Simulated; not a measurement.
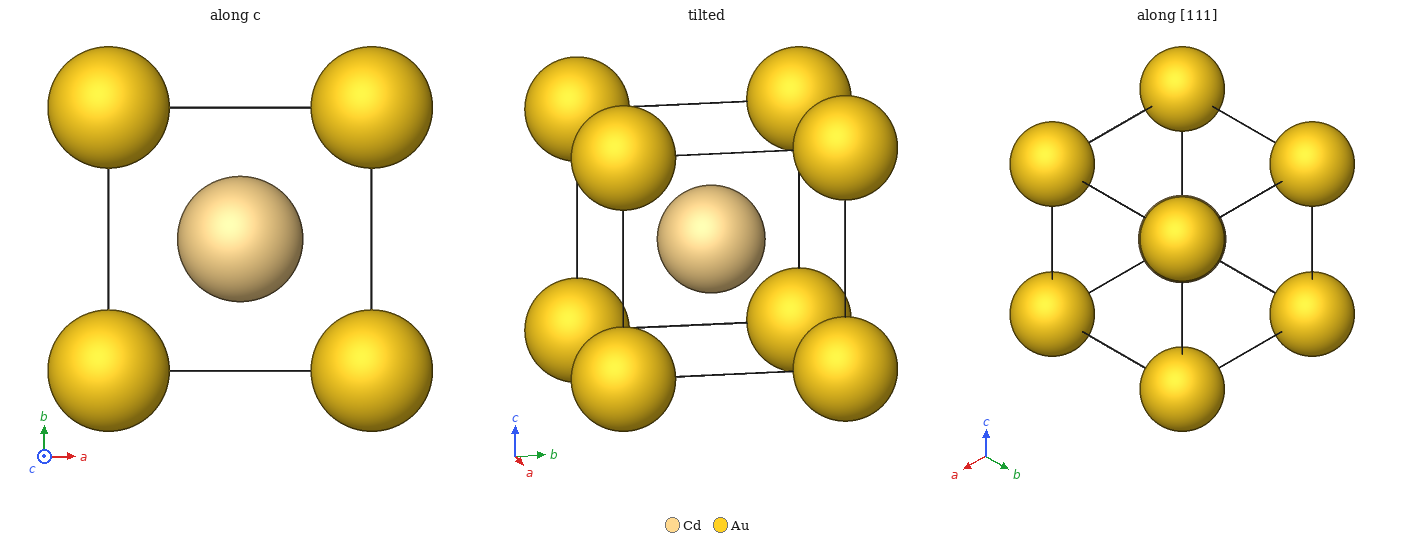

A spheres-only rendering, viewed along the c axis, slightly off an axis and along [111]. Atoms at the boundary of the conventional unit cell (the box) are drawn once for each face, edge or corner they touch.

Lattice: a = 3.250 Å, b = 3.250 Å, c = 3.250 Å, α = 90.00°, β = 90.00°, γ = 90.00°.

What composition does the cell have?

CdAu. The cell holds 1 Cd, 1 Au, counting shared atoms by their share.

Give the space group.

Pm-3m (No. 221), with Cd on 1b and Au on 1a.

Structure type?

Caesium chloride (CsCl, B2) type.

The initial geometry was a structure based on an entry of the Crystallography Open Database. The cell was then strained or its atoms displaced on purpose. The program was used for an electronic-structure calculation on it.

At this level of theory the run's own cell isn't at rest (compressed, at 9 GPa), so its distances can differ from those at equilibrium, the more so the softer the solid.

Cost: the PBEsol single point behind this (2 atoms in its input) took 4.6 s of wall time on one thread of Arm Neoverse V1, with a peak memory of 0.34 GiB. The host was shared with other jobs. The program was a development build.
